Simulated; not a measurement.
# GePt2: what the electrons do

Space group P-62m; the calculation finds a residual pressure of about 5 GPa at this fixed cell. The cell comes from a database of computed structures, not from a measurement.

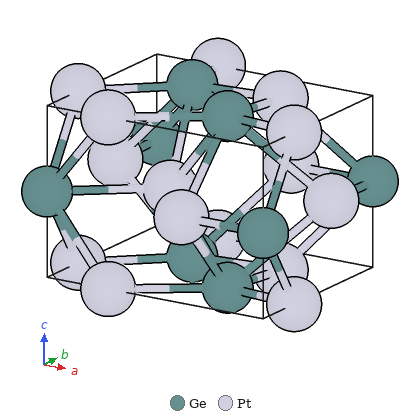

The conventional cell.

Input

```
crystal:
  lattice:
    - [6.7439868524, 0.0, 0.0]
    - [-3.3719934262, 5.840463937, 0.0]
    - [0.0, 0.0, 3.54096268]
  atoms:
    - { symbol: Ge, position: [0.66666667, 0.33333333, 0.0] }
    - { symbol: Ge, position: [0.33333333, 0.66666667, 0.0] }
    - { symbol: Ge, position: [0.0, 0.0, 0.5] }
    - { symbol: Pt, position: [0.6218124, 0.0, 0.5] }
    - { symbol: Pt, position: [0.3781876, 0.3781876, 0.5] }
    - { symbol: Pt, position: [0.0, 0.6218124, 0.5] }
    - { symbol: Pt, position: [0.0, 0.28307249, 0.0] }
    - { symbol: Pt, position: [0.71692751, 0.71692751, 0.0] }
    - { symbol: Pt, position: [0.28307249, 0.0, 0.0] }
basis:
  ecutwfc: 420
  fft_grid_basis: typed
kpoints:
  mp_grid: { grid: [6, 6, 10] }
hamiltonian:
  xc: pbe
  pseudopotentials: { kind: paw }
scf:
  occupations: { method: gaussian, width: 0.05 }
output:
  forces: true
  stress: true
  eigenvalues: true
  bader: true
  write_density: true
  volumetric_format: npy
  elf: true
```

Command:

```sh
dft run input.yaml --threads 2 --pin off --max-ram 4096MiB --backend cpu --events-out ev --progress --plain --runs-dir out
```

The picture shows the conventional cell (a = 6.74 Å, b = 6.74 Å, c = 3.54 Å, α = 90.00°, β = 90.00°, γ = 120.00°).

These are results of DFT PBE, scalar-relativistic, plane waves, PAW, not measurements.

Core electrons are frozen (PAW), so the maps are meaningful between the atoms, not at the nuclei.

Part 1: Bonding charge

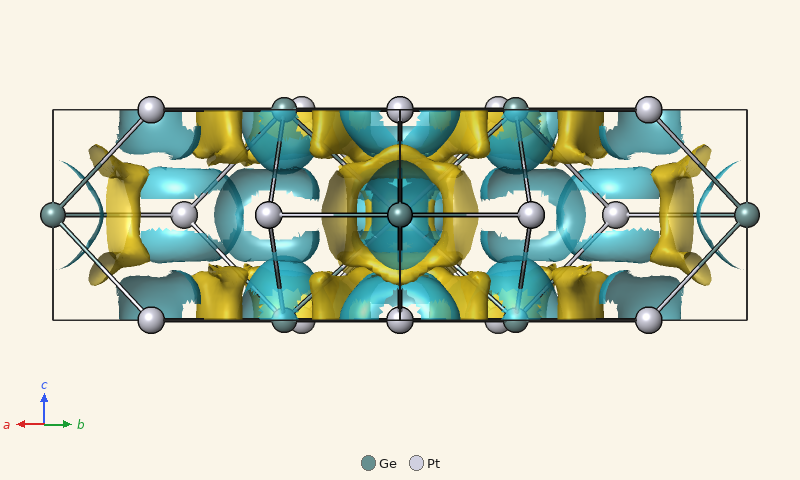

*Density of the crystal less the sum of free-atom densities: yellow surfaces at +0.04 and cyan ones at −0.04 e/Å³, in the conventional cell seen along [110] (the regions close to the nuclei are left out). Cores are masked to 0.8 Å (Ge) and 0.9 Å (Pt).*

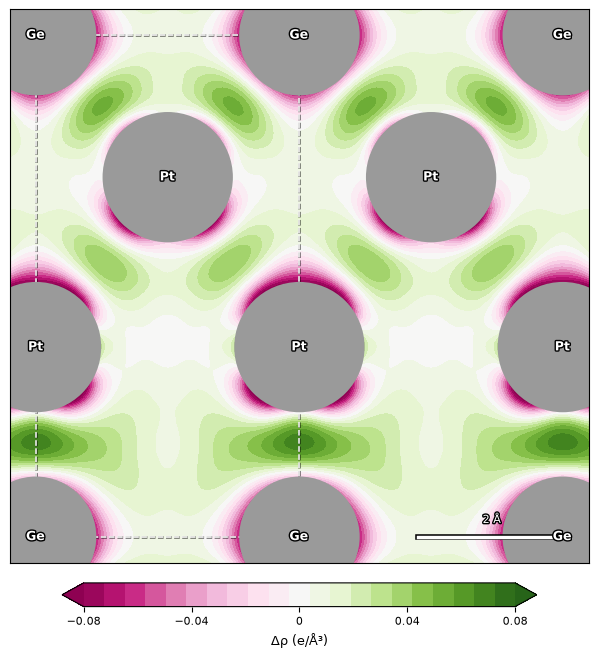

Also shown: a map on the (11̄0) plane of the conventional cell, with grey discs over the atomic cores.

Q: Describe the bonding charge.

A: Ge–Pt (2.44 Å): Δρ is +0.1 e/Å³ at the midpoint, where it peaks: a build-up of bond charge (this contact isn't in the plane drawn).
- Pt–Pt (2.89 Å): Δρ is +0.04 e/Å³ at the midpoint.
- Over the whole cell, outside the masked cores, the largest gain, 0.1 e/Å³, lies 1.2 Å from a platinum nucleus and 1.2 Å from a germanium one, and the largest loss lies at the edge of the masked core of Pt.
- In all about 0.24 e an atom is rearranged against the free atoms.
- Bader charges: Ge +0.74 and Pt −0.43 to −0.32 e. Among metals such charges hang on how the charge between the atoms is shared out.

Part 2: States by energy

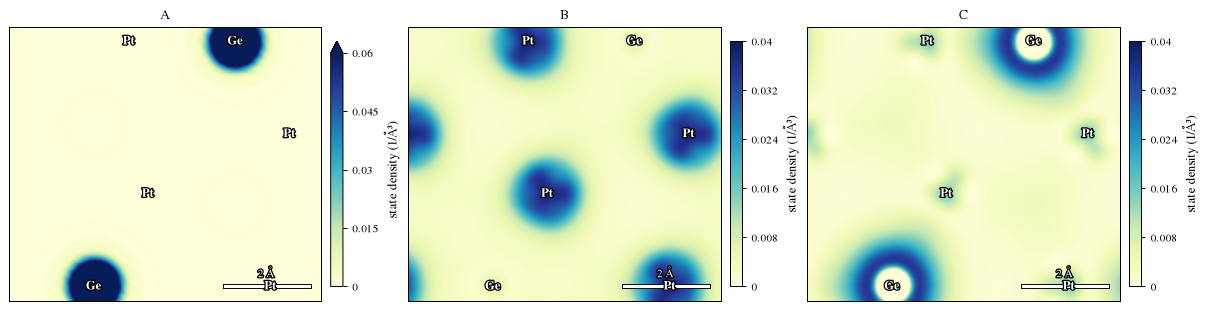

GePt2: densities of the states in three energy windows, on the (001) plane of the conventional cell.

Q: The windows, about the Fermi level, are −25.00 to −24.87 eV, −12.5 to −9.5 eV and −5.2 to −2.6 eV. Which panel shows which?

A: Panel A: −25.00 to −24.87 eV, a separate group of bands (semicore or deep states), mainly Ge 3d (over 95 %).
Panel B: −5.2 to −2.6 eV, the middle third of the occupied valence band, mainly Pt 5d (85 %) and Ge 4p (10 %).
Panel C: −12.5 to −9.5 eV, a separate group of bands, mainly Ge 4s (55 %), Pt 6s (20 %) and Pt 5d (15 %).
The characters are Löwdin shares on a minimal set of atomic orbitals.

Part 3: Change of volume

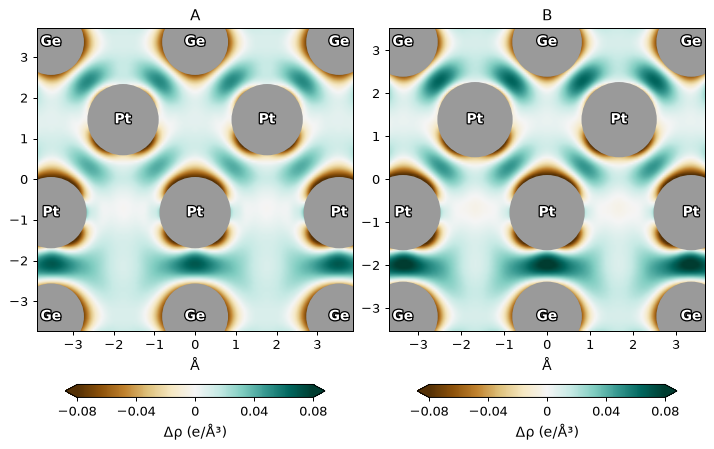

GePt2: deformation density on the (11̄0) plane of the conventional cell at two volumes, with the same fractional coordinates and one colour scale. Grey discs cover the cores.

Q: How do the two volumes compare, and how does the bonding charge respond?

A: A is the larger cell: B has 85 % of the volume of A.
- From A to B, Pt–Pt goes from 2.89 to 2.74 Å, and Δρ at its midpoint from +0.04 to +0.05 e/Å³.
- The pressure is 5 GPa in A and 59 GPa in B.
- The rearranged charge is 0.24 e an atom in A and 0.24 e in B.
- The scaled cell isn't relaxed: forces reach 0.8 eV/Å.

Part 4: Putting it together

The two pressures give a mean stiffness −ΔP/Δln V of about 330 GPa over this range, with the atoms held at their fractional positions.

Run times: 2.1 min (base cell), 80 s (state densities) and 2.1 min (scaled cell), on 2 threads of Arm Neoverse N1, on a shared host.
